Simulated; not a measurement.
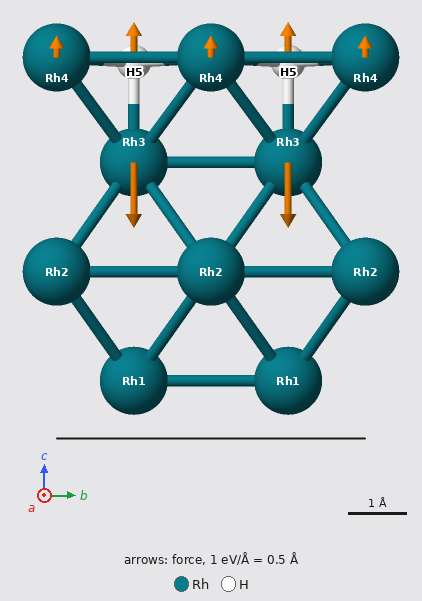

Starting geometry of a slab of composition HRh₄ (cut from the Fm-3m phase) with the computed forces as orange arrows. The picture is a ball-and-stick view of the 3 × 2 repeat of the cell, outlined in the plane, without the vacuum, seen along the a axis.

Case: H put over a Rh atom of a lower plane. The slab is the (1 0 0) face of Rh with H on it. 2 atoms are held fixed.

The calculation used an electronic-structure code, DFT PBEsol, scalar-relativistic, plane waves, PAW.

The input:
```yaml
crystal:
  lattice:
    - [2.6728587948, 0.0, 0.0]
    - [0.0, 2.6728587948, 0.0]
    - [0.0, 0.0, 24.6699897369]
  atoms:
    - { symbol: Rh, position: [0.5, 0.5, 0.3445481774] }
    - { symbol: Rh, position: [0.0, 0.0, 0.4211593394] }
    - { symbol: Rh, position: [0.5, 0.5, 0.4979727068] }
    - { symbol: Rh, position: [0.0, 0.0, 0.5715952315] }
    - { symbol: H, position: [0.5, 0.5, 0.5683524252] }
basis:
  ecutwfc: 420
kpoints:
  mp_grid: { grid: [11, 11, 1] }
hamiltonian:
  xc: pbesol
scf:
  occupations: { method: gaussian, width: 0.1 }
output:
  forces: true
  eigenvalues: true
  write_density: true
  write_potential: true
  elf: true
  volumetric_format: npy
relax:
  adjacent_minimum: "off"
  f_tol: 0.03
  max_steps: 70
  constraints: [{ sites: [0, 1] }]
efield:
  axis: 3
  dipole_correction: true
  ramp_width: 0.04
```

Command:
```bash
dft run input.yaml --threads 1 --pin off --max-ram 2560MiB --backend cpu --events-out ev --progress --plain --runs-dir out
```

> Is this structure relaxed? If not, where do the atoms go?

It isn't relaxed: the largest force vector, on Rh3, is 2.28 eV/Å. The final displacements follow the starting forces only in part (cosine between the two patterns 0.55). After 5 accepted moves (6 points after the start) the energy has fallen by 0.442 eV per cell of the calculation. Largest force component left free by the constraints: 2.3 eV/Å at the start, 0.011 eV/Å at the end. 1 step only repeated the SCF at the same geometry. H5 moves most: 0.68 Å along the normal (+c). By element the largest moves are H 0.68 Å, Rh 0.06 Å. The cell doesn't change. Some distances before and after: Rh3–H5 1.736 → 2.444 Å, Rh4–H5 1.892 → 1.965 Å, Rh3–Rh4 2.621 → 2.684 Å, Rh2–Rh3 2.676 → 2.659 Å. Bond angles that change, for instance: Rh4–H5–Rh4 175.2° → 148.2°, Rh4–H5–Rh4 89.9° → 85.7°. The run took 2.8 min on 1 thread of Arm Neoverse V1, on a shared host, peak memory 0.41 GiB.

Limits of the set-up: the periodic images lie only 2.7 Å apart, so the values are limited by the cell's size.
